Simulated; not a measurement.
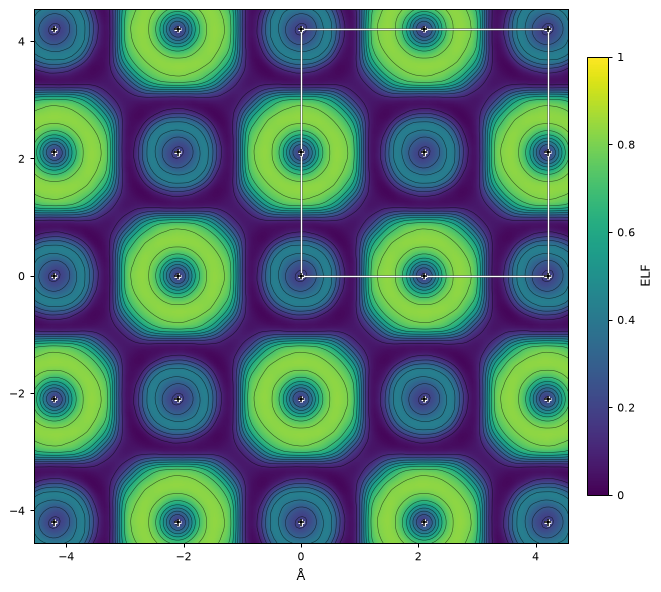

The electron localisation function on a plane through atoms (crosses mark nuclei in the plane).

The calculation used DFT r2SCAN, scalar-relativistic, plane waves, PAW.

Candidates:
A. CoSi, a = 4.38 Å, b = 4.38 Å, c = 4.38 Å, α = 90.00°, β = 90.00°, γ = 90.00°. Space group P2₁3; computed without spin polarisation.
B. MnIr, a = 5.23 Å, b = 5.23 Å, c = 5.23 Å, α = 90.00°, β = 90.00°, γ = 90.00°. Space group F-43m; started from the zinc blende_216 prototype, which need not be the ambient phase; computed without spin polarisation.
C. MgO, a = 4.20 Å, b = 4.20 Å, c = 4.20 Å, α = 90.00°, β = 90.00°, γ = 90.00°. Space group Fm-3m; a structure from a database of computed crystals, not necessarily the ambient phase; started from the database_225 prototype, which need not be the ambient phase.

**Which candidate gave the map?**

Candidate C: MgO on the (100) plane of the conventional cell, which holds Mg and O. Mg–O (2.10 Å): the ELF peaks at about 0.85 in the valence shell of O, 0.6 Å from its nucleus, and is about 0.35 at the midpoint (a closed-shell, largely ionic contact).

Wall times: r2SCAN cell relaxation (2 runs, 2 atoms), 13 to 82 s each on one thread; r2SCAN single point (8 atoms), 2.8 min on 2 threads. They ran on Arm Neoverse N1 or Arm Neoverse V2. The times give a sense of scale, and aren't a controlled comparison. The hosts were shared, and the program was a development build.
